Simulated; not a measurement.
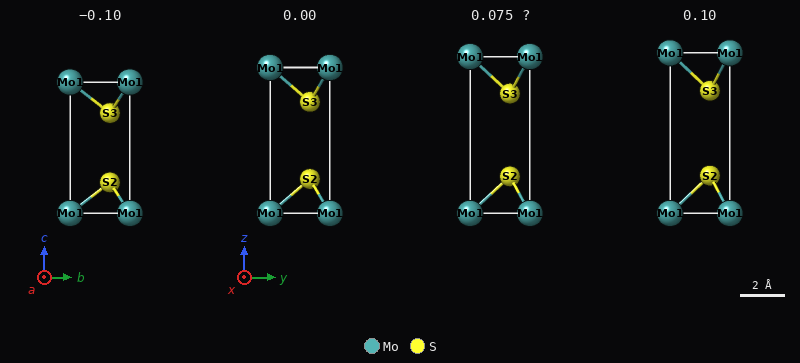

A crystal of MoS2 (P-6m2): the cell is strained along z alone, with the atoms kept at their fractional coordinates. x, y and z are the Cartesian axes of the input. Style: ball-and-stick. Shown: the cell of the calculation, along the a axis.

The calculation used DFT PBE+D3(BJ), scalar-relativistic, plane waves, PAW. (plane-wave cutoff 420 eV; k-point mesh 12 × 12 × 4; occupations gaussian; smearing width 0.05 eV; no spin polarisation). Energies (free energies at the smearing named) are counted from the relaxed crystal.

| strain | ΔE (meV/atom) |
| --- | --- |
| −0.1000 | 193.8 |
| −0.0750 | 104.9 |
| −0.0500 | 44.8 |
| −0.0250 | 10.8 |
| 0.0000 | 0.0 |
| 0.0250 | 9.9 |
| 0.0500 | 38.1 |
| 0.0750 | ? |
| 0.0875 | 110.2 |
| 0.1000 | 141.2 |

### Fill in the missing row.

A straight line between the two neighbours gives 86.2 meV/atom. A cubic through the four nearest rows (0.0250, 0.0500, 0.0875, 0.1000) gives, with Lagrange weights, (−0.0667)(9.9) + (0.3333)(38.1) + (1.0667)(110.2) + (−0.3333)(141.2) = 82.5 meV/atom. The calculation gives 82.5 meV/atom, so the cubic is right to the digits shown and the straight line 3.7 meV/atom too high, as the curve bends upwards here.

The whole profile:

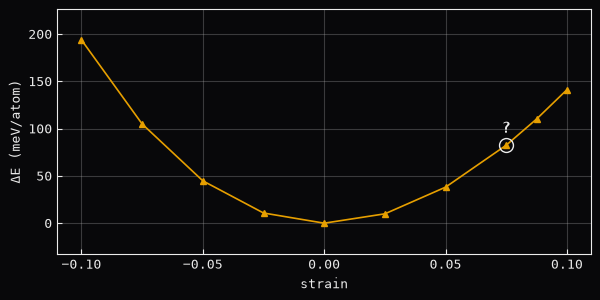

Cost: 10 of the runs behind this (PBE+D3(BJ) single point; inputs of 3 atoms) took 1.3 to 1.6 s of wall time each (median 1.4 s), on one thread of AMD EPYC 9R45 (Zen 5). Launch command: `dft run input.yaml --threads 1 --pin off --max-ram 2560MiB --backend cpu --events-out ev --progress --plain --runs-dir out`. The hosts were shared, and the program was a development build.
